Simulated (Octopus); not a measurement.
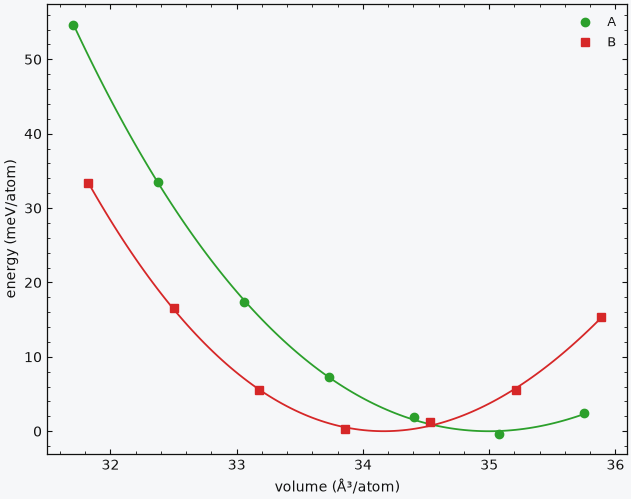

The figure compares two calculations of the energy against volume, each curve from its own zero. The first is for TePb, space group Fm-3m (No. 225).

The cell holds 2 atoms.

Calculation (Octopus 16.4): DFT on a real-space grid with pseudopotentials, no spin polarisation; energies at scaled volumes of the given cell, shape and fractions fixed, counted from the fit's minimum, third-order Birch-Murnaghan fit. Level: PBE.

```csv
setting,value
k mesh,7×7×7
occupations,Fermi–Dirac
smearing width,0.05 eV
potentials,pseudodojo_pbe
program settings,"grid points 34,34,34"
```

In the second, Pb is replaced by Bi on all its sites, which gives BiTe in the same structure.

**Which of A and B is the second calculation, and what did the change do?**

B. The equilibrium volume falls from 35.00 to 34.16 Å³/atom (−2.4 %) and the bulk modulus rises from 47.4 to 60.4 GPa (+27 %).

For both, limits of the calculation: spin-orbit coupling left out, heavy elements.

V0 and the bulk modulus come from third-order Birch–Murnaghan fits.

Run times: 16 timed runs behind this (PBE equation of state; inputs of 2 atoms) took 4.9 to 43 min of wall time each (median 6.1 min), on one thread of Arm Neoverse V2. The hosts were shared with other jobs, which can slow a run.
